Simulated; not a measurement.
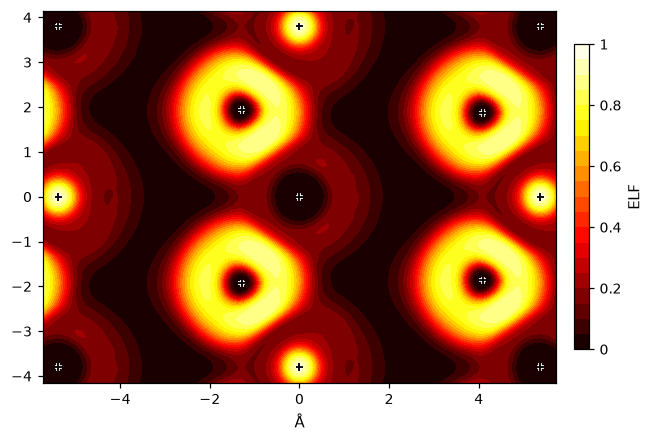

The electron localisation function on a plane through atoms (crosses mark nuclei in the plane).

These are results of DFT PBEsol, scalar-relativistic, plane waves, PAW, not measurements.

Candidates:
A. ZrP, a = 3.66 Å, b = 3.66 Å, c = 12.49 Å, α = 90.00°, β = 90.00°, γ = 120.00°. Space group P6₃/mmc; a structure from a database of computed crystals, not necessarily the ambient phase.
B. ZnCu2SnS4, a = 5.37 Å, b = 5.37 Å, c = 10.75 Å, α = 90.00°, β = 90.00°, γ = 90.00°. Space group I-4; computed without spin polarisation.

Which system is this?

Answer. Candidate B: ZnCu2SnS4 on the (11̄0) plane of the conventional cell, which holds Zn, Cu and S. Cu–S (2.27 Å): the ELF peaks at about 0.90 in the valence shell of S, 0.8 Å from its nucleus, and is about 0.45 at the midpoint. Zn–S (2.33 Å): the ELF peaks at about 0.90 in the valence shell of S, 0.8 Å from its nucleus, and is about 0.55 at the midpoint.

Cost: of two timed runs behind this (PBEsol cell relaxation; inputs of 8 atoms), the shorter took 70 s of wall time and the longer 3.7 min, on 2 to 4 threads of Arm Neoverse V2 or Intel Xeon Platinum 8259CL (Skylake/Cascade Lake). The hosts were shared, and the program was a development build.
